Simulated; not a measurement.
## Energy of PtSe2 along a strain of the cell

System: PtSe2 (C2/m, 3 atoms in the cell).
Method: DFT PBEsol, scalar-relativistic, plane waves, PAW, no spin polarisation.

The 6 runs differ only in the geometry, by a strain of the cell at fixed fractional positions. Against run 3, the strain is εyy = η. The structure derives from an entry of the Crystallography Open Database.

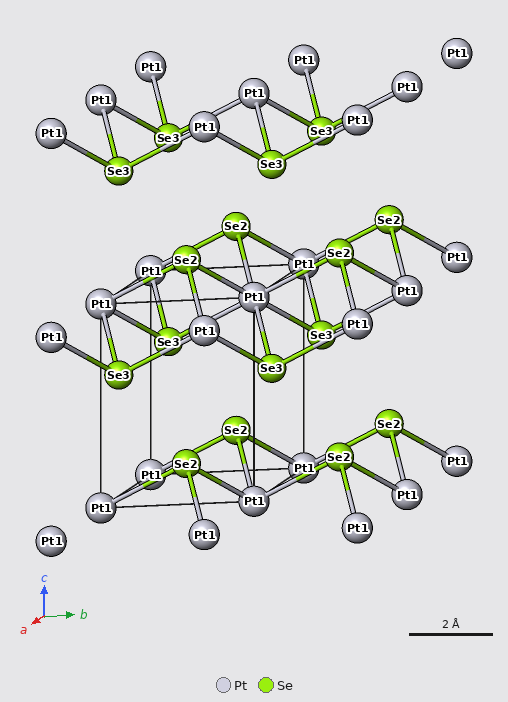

Figure 1. The structure of run 3 (ball-and-stick view of the cell of the calculation, repeated 2 × 2 × 2, seen slightly off an axis; atoms are numbered from 1 in the order of the input). An atom can appear more than once, as a periodic image.

## Input of run 3
```yaml
crystal:
  lattice:
    - [3.7240006046, 0.0, 0.0]
    - [-1.8620003023, 3.2734553142, 0.0]
    - [0.0, 0.0, 5.062]
  atoms:
    - { symbol: Pt, position: [0.0, 0.0, 0.0] }
    - { symbol: Se, position: [0.3333333333, 0.6666666667, 0.25] }
    - { symbol: Se, position: [0.6666666667, 0.3333333333, 0.75] }
basis:
  ecutwfc: 420
kpoints:
  mp_grid: { grid: [12, 12, 10] }
hamiltonian:
  xc: pbesol
scf:
  occupations: { method: gaussian, width: 0.15 }
output:
  forces: true
  stress: true
  eigenvalues: true
```

Command:
```bash
dft run input.yaml --threads 1 --pin off --max-ram 2560MiB --backend cpu --events-out ev --progress --plain --runs-dir out
```

Run 4 differs from it as follows:
```diff
-    - [-1.8620003023, 3.2734553142, 0.0]
+    - [-1.8620003023, 3.370207688, 0.0]
```

## Results, with one run withheld

```tsv
run	strain parameter η (%)	free energy per atom, from the lowest run given (meV)	pressure (GPa)
1	−4.4335	27.14	7.26
2	−2.9557	10.25	4.56
3	0.0000	0.00	−0.06
4	2.9557	?	?
5	3.6946	23.40	−4.59
6	4.4335	32.07	−5.36
```

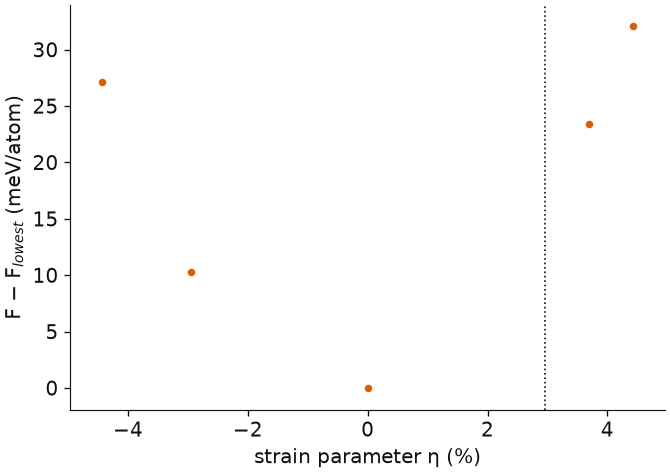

Figure 2. Free energy per atom of the runs given; the dotted line marks run 4.

Estimate the energy of run 4 from the others.

A cubic polynomial in the coordinate, fitted to the 5 runs given, misses them by at most 0.03 meV per atom. With x = η − 0.1478, it reads F = 0.20249 + 1.7442 x + 1.4896 x² − 0.037994 x³ (meV per atom). At run 4 it gives 16.00 meV per atom, and the run itself gives 15.96. The fit has its minimum at η = −0.4251 %.

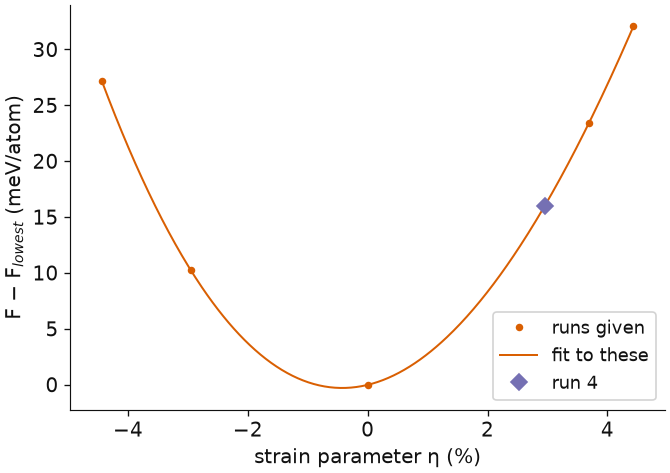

Figure 3. The fit and the withheld run.

## Output, shortened to warnings, some set-up lines, iterations and results (run 4)
```
Basis set: ecut = 420 eV, 1257 PW (Γ), exchange–correlation on 50×54×72 points (8 copies of the dense FFT grid, shifted against one another)
Symmetry: 4 space group operations
k-points: 398 of 1440
Initial density: superposition of atomic densities (neutral atoms: chi_scale 0, normalization atom), corrected by the library's trained network
[...]
SCF iter   1: F=—  HF=-23233.410625 eV  |F-HF|=—  |Δ(HF+E_count)|=         —  Δρ=3.27e-3  dr2=6.73e-3  ethr=1.77e-3  ⟨swp⟩=5.2  Hψ=44917  notcnv=0
SCF iter   2: F=—  HF=-23233.412544 eV  |F-HF|=—  |Δ(HF+E_count)|=   1.92e-3  Δρ=2.51e-3  dr2=4.75e-3  ethr=1.35e-5  ⟨swp⟩=2.0  Hψ=24705  notcnv=0
SCF iter   3: F=—  HF=-23233.410546 eV  |F-HF|=—  |Δ(HF+E_count)|=   2.00e-3  Δρ=3.15e-4  dr2=5.63e-5  ethr=9.50e-6  ⟨swp⟩=2.0  Hψ=21289  notcnv=0
SCF iter   4: F=—  HF=-23233.410552 eV  |F-HF|=—  |Δ(HF+E_count)|=   5.68e-6  Δρ=9.00e-5  dr2=1.31e-5  ethr=1.13e-7  ⟨swp⟩=2.0  Hψ=16229  notcnv=0
SCF iter   5: F=—  HF=-23233.410549 eV  |F-HF|=—  |Δ(HF+E_count)|=   2.49e-6  Δρ=1.99e-5  dr2=1.96e-7  ethr=2.61e-8  ⟨swp⟩=2.0  Hψ=15302  notcnv=0
SCF iter   6: F=-23233.410549 eV  HF=-23233.410549 eV  |F-HF|=5.94e-9  |Δ(HF+E_count)|=   1.30e-7  Δρ=3.98e-6  dr2=6.56e-9  ethr=2.00e-10  ⟨swp⟩=6.3  Hψ=47460  notcnv=0
SCF 1 converged in 6 iterations: F = -23233.410549 eV  dr2 = 6.56e-9
SCF converged after 6 iterations
Free energy (F): -23233.410549 eV
Harris-Foulkes:  -23233.410549 eV  (|F-HF|=5.94e-9)
Internal energy: -23233.402551 eV  (E = F + TS)
E sigma→0 (E₀):  -23233.406550 eV
Entropy (-TS):   -0.007999 eV (-2.666 meV/atom)
Fermi energy:    12.240162 eV
--- Per-component energies (eV) ---
  E_band       = -1002.174844
  E_kinetic    = 872.145957
  E_local      = -6906.097954  (includes V_loc(G=0)·N_el)
  E_nonlocal   = -980.585606
  E_hartree    = 3184.344021
  E_xc         = -466.079757
  E_vxc        = -497.433819  (∫ρ·V_xc dr)
  E_paw        = -13053.696077  (= ΣΔE_a)
  E_vpaw       = 141.107231  (= ΣTr[D̂ρ^β])
  E_aug_tail   = -0.001014  (compensation charges beyond the density's cutoff)
  E_ewald      = -5885.736004
  E_core_change = 2.303882  (= ΣΔE_core)
  E_smearing   = -0.007999  (= −TS)
  E_closure    = -0.000000  (closes the sum)
  Σ components = -23233.410549   (vs F -23233.410549, Δ=0.00e0)
--- Forces (eV/Å), atoms counted from 1 ---
  atom   1  Pt     0.00000000     0.00000000     0.00000000
  atom   2  Se     0.00000000    -0.14187826    -0.14112214
  atom   3  Se     0.00000000     0.14187826     0.14112214
  max |Σ_I F_I| component: 0.00e0 eV/Å
--- Stress (GPa, compression-positive) ---
       -1.557535       0.000000       0.000000
        0.000000      -7.172564      -1.401437
        0.000000      -1.401436      -2.617204
  P = ⅓ Tr σ = -3.7824 GPa (-37.824 kbar)
```

Notes: Spin–orbit coupling is left out, which matters for Pt.

Time and hardware: 6 timed runs behind this (PBEsol single point; inputs of 3 atoms) needed 24 to 25 s of wall time each (median 25 s), on one thread of Intel Xeon at 2.7 GHz. The hosts were shared, and the program was a development build.
